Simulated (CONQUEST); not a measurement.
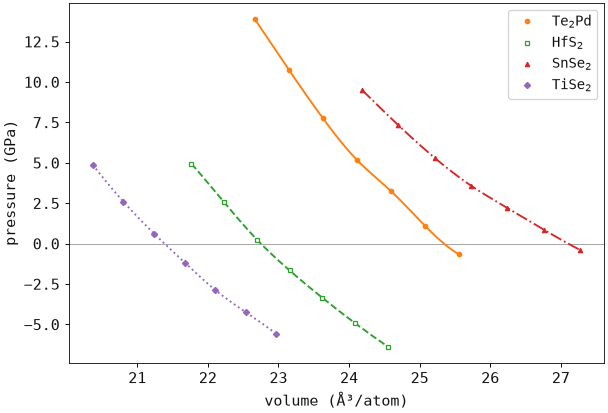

How it was computed, with CONQUEST 1.3: DFT in numerical atomic orbitals with pseudopotentials, no spin polarisation; energies at scaled volumes of the given cell, shape and fractions fixed, counted from the fit's minimum, third-order Birch-Murnaghan fit. Level: PBEsol.

- occupations: Fermi–Dirac
- smearing width: 0.05 eV
- potentials: PseudoDojo NC PBEsol

Caption: Pressure against volume, with one curve for each compound, for HfS₂, SnSe₂, Te₂Pd and TiSe₂ (all in space group P-3m1 (No. 164)).

Settings that differ: Te2Pd: k mesh 7×5×4; HfS2: k mesh 7×5×4; SnSe2: k mesh 7×5×4; TiSe2: k mesh 8×5×5.

The fitted equilibrium volumes, smallest first, are TiSe₂ 21.377, HfS₂ 22.765, Te₂Pd 25.392, SnSe₂ 27.138 Å³/atom. The fitted bulk moduli, smallest first, are SnSe₂ 57.4, Te₂Pd 86.8, TiSe₂ 90.9, HfS₂ 100.5 GPa. For Te₂Pd, the pressure falls from 13.89 GPa at volume 22.66 Å³/atom to −0.67 GPa at 25.56 Å³/atom, and changes sign near 25.38 Å³/atom. For HfS₂, the pressure falls from 4.94 GPa at volume 21.77 Å³/atom to −6.37 GPa at 24.55 Å³/atom, and changes sign near 22.75 Å³/atom. For SnSe₂, the pressure falls from 9.51 GPa at volume 24.18 Å³/atom to −0.39 GPa at 27.27 Å³/atom, and changes sign near 27.11 Å³/atom.

Keep in mind: the atomic fractions, and in a volume scan the shape, are frozen while scaling, which makes layered, chain and framework solids too stiff.

Timing: 4 timed runs behind this (PBEsol equation of state) needed 4.5 to 19 min of wall time each, on one thread of various AMD EPYC and Intel Xeon processors. The hosts were shared with other jobs.
